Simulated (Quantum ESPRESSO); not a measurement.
**A series of single points on TiO₂**

System: TiO₂ (Pnma, 12 atoms in the cell).
Method: Kohn-Sham DFT of a periodic cell, PBE, SSSP 1.3 efficiency PBE, no spin polarisation (Quantum ESPRESSO 7.5).

The 7 runs differ only in the geometry, by an even scaling of the cell at fixed fractional positions. The structure derives from an entry of the Crystallography Open Database.

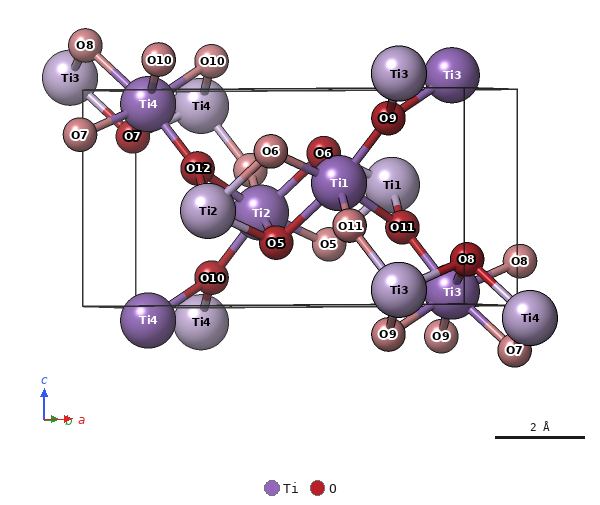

Figure 1. The structure of run 4 (ball-and-stick view of the cell of the calculation, seen at an oblique angle; neighbours outside the cell are drawn fainter; atoms are numbered from 1 in the order of the input). An atom can appear more than once, as a periodic image.

**Input of run 4**
```
&CONTROL
  calculation = 'scf'
  prefix = 'pwscf'
  outdir = './tmp'
  pseudo_dir = './pseudo'
  tstress = .true.
  disk_io = 'nowf'
/
&SYSTEM
  ibrav = 0
  nat = 12
  ntyp = 2
  ecutwfc = 55
  ecutrho = 440
  nbnd = 62
  occupations = 'smearing'
  smearing = 'fd'
  degauss = 0.00367493
/
&ELECTRONS
  conv_thr = 2.4d-09
  electron_maxstep = 120
  mixing_beta = 0.5
/
ATOMIC_SPECIES
Ti    47.8670 ti_pbe_v1.4.uspp.F.UPF
O     15.9990 O.pbe-n-kjpaw_psl.0.1.UPF
CELL_PARAMETERS angstrom
   9.4590000000    0.0000000000    0.0000000000
   0.0000000000    2.9585000000    0.0000000000
   0.0000000000    0.0000000000    4.9022000000
ATOMIC_POSITIONS crystal
Ti     0.6369000000    0.2500000000    0.5646300000
Ti     0.3631000000    0.7500000000    0.4353700000
Ti     0.8631000000    0.7500000000    0.0646300000
Ti     0.1369000000    0.2500000000    0.9353700000
O      0.4724000000    0.2500000000    0.2916000000
O      0.5276000000    0.7500000000    0.7084000000
O      0.0276000000    0.7500000000    0.7916000000
O      0.9724000000    0.2500000000    0.2084000000
O      0.7663000000    0.2500000000    0.8635000000
O      0.2337000000    0.7500000000    0.1365000000
O      0.7337000000    0.7500000000    0.3635000000
O      0.2663000000    0.2500000000    0.6365000000
K_POINTS automatic
3 9 6 0 0 0
```

Command:
```bash
OMP_NUM_THREADS=1 mpirun -n 2 pw.x -nk 2 -in pw.in > pw.out
```

Run 2 differs from it as follows:
```diff
-   9.4590000000    0.0000000000    0.0000000000
-   0.0000000000    2.9585000000    0.0000000000
-   0.0000000000    0.0000000000    4.9022000000
+   9.3311600044    0.0000000000    0.0000000000
+   0.0000000000    2.9185153688    0.0000000000
+   0.0000000000    0.0000000000    4.8359459323
```

**Results, with one run withheld**

| run | volume per atom (Å³) | free energy per atom, from the lowest run given (meV) | pressure (GPa) | gap on the mesh (eV) |
| --- | --- | --- | --- | --- |
| 1 | 10.746 | 36.45 | 16.11 | 2.64 |
| 2 | 10.975 | ? | ? | ? |
| 3 | 11.203 | 5.22 | 5.70 | 2.53 |
| 4 | 11.432 | 0.00 | 1.27 | 2.48 |
| 5 | 11.661 | 0.80 | −2.72 | 2.43 |
| 6 | 11.889 | 7.01 | −6.32 | 2.38 |
| 7 | 12.118 | 18.12 | −9.56 | 2.33 |

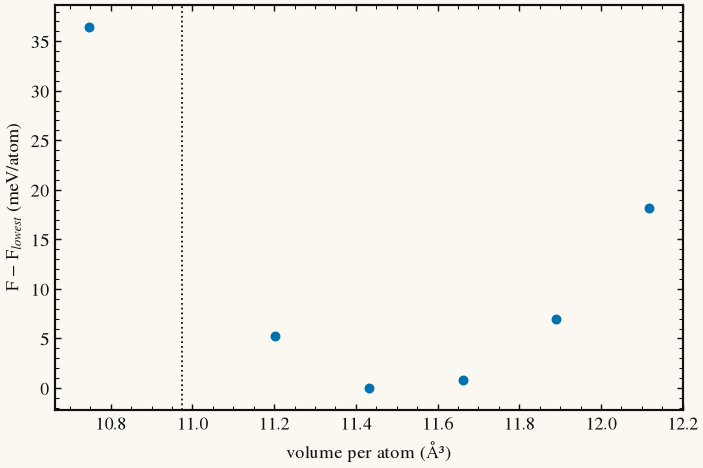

Figure 2. Free energy per atom of the runs given; the dotted line marks run 2.

What should run 2 give?

A cubic polynomial in V^(−2/3) (the Birch–Murnaghan form), fitted to the 6 runs given, misses them by under 0.01 meV per atom. With x = V^(−2/3) − 0.19635 Å⁻², it reads F = −0.35385 + 193.66 x + 4.2961e+05 x² + 3.2164e+05 x³ (meV per atom). At run 2 it gives 17.09 meV per atom, and the run itself gives 17.12. The slope of the fit gives a pressure −dF/dV of 10.84 GPa there, and the run prints 10.63 GPa. The two needn't agree exactly: the fit is approximate, and the printed stress is taken on a finite basis. The fit has its minimum at 11.513 Å³ per atom, where V d²F/dV² gives 204 GPa. Cell shape and fractional positions are held, so this is the stiffness under even scaling; the relaxed bulk modulus wasn't computed. The gap on the mesh goes, without turning, from 2.64 eV in run 1 to 2.33 eV in run 7; run 2 has 2.59 eV. These are gaps of this functional on this mesh, which can miss the band edges; they aren't the measured gap.

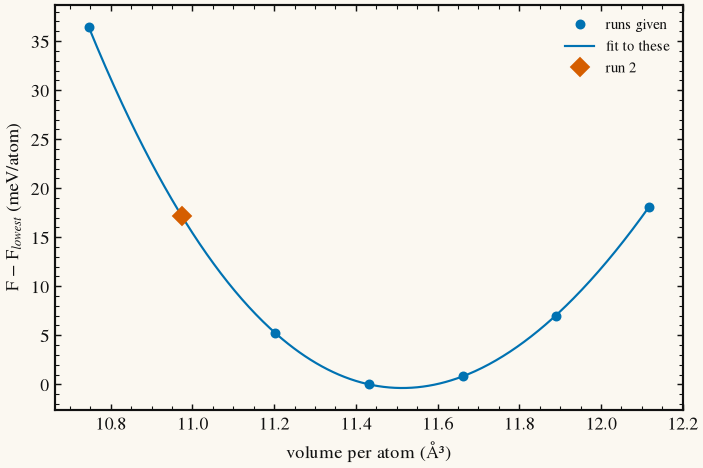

Figure 3. The fit and the withheld run.

**Some lines of the output (run 2)**
```
[...]
     total energy              =    -811.80070110 Ry
     total energy              =    -811.80231086 Ry
     total energy              =    -811.81435029 Ry
     total energy              =    -811.81477212 Ry
     total energy              =    -811.81490484 Ry
     total energy              =    -811.81491498 Ry
     total energy              =    -811.81491522 Ry
     total energy              =    -811.81491528 Ry
     total energy              =    -811.81491529 Ry
     the Fermi energy is     9.2409 ev
!    total energy              =    -811.81491529 Ry
     The total energy is F=E-TS. E is the sum of the following terms:
     Computing stress (Cartesian axis) and pressure
          total   stress  (Ry/bohr**3)                   (kbar)     P=      106.26
```

Notes on the run: negative rho.

Timing: 7 timed runs behind this (PBE single point; inputs of 12 atoms) took 1.8 to 2.2 min of wall time each (median 2 min), on 2 MPI ranks of Intel Xeon 6975P-C (Granite Rapids). The hosts were shared with other jobs, which can slow a run.
